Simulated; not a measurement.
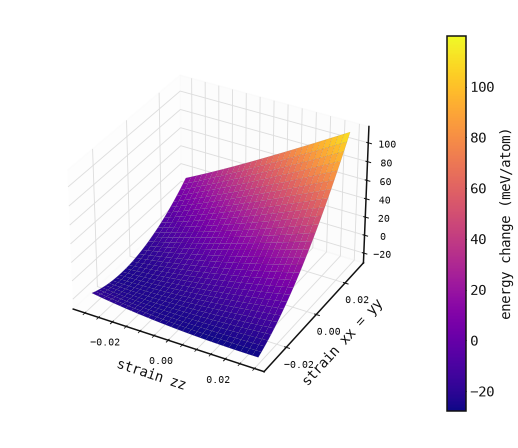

Plotted: map of the energy change over strain zz and strain xx = yy.

Calculation: biaxial strain in the xy plane and strain along z of a crystal, fractional coordinates fixed, by plane-wave density functional theory with PAW datasets, free energies less that of the undisturbed cell. Level: r2SCAN, no spin polarisation.

Q: For which of these solids was it computed?
A. Ca₂AsI, R-3m (No. 166), 31.1 Å³/atom
B. Hf, Im-3m (No. 229), 23.5 Å³/atom
C. YSe, Fm-3m (No. 225), 23.8 Å³/atom

A: B, Hf: energy change from −28 meV/atom to 120 meV/atom. The others give: YSe, energy change from 0.00 meV/atom to 62.99 meV/atom; Ca₂AsI, energy change from 0.00 meV/atom to 30.32 meV/atom.

For Ca₂AsI, limits of the calculation: reference crystal is not relaxed.

For Hf, limits of the calculation: reference crystal is not relaxed.

For YSe, limits of the calculation: no spin polarisation, a magnetic state may lie lower; reference crystal is not relaxed.

Cost: 74 of the runs behind this (r2SCAN single point) took 7.2 to 38 s of wall time each (median 20 s), on one thread of Arm Neoverse V1 or Arm Neoverse V2. The hosts were shared, so the times are rough. The program was a development build.
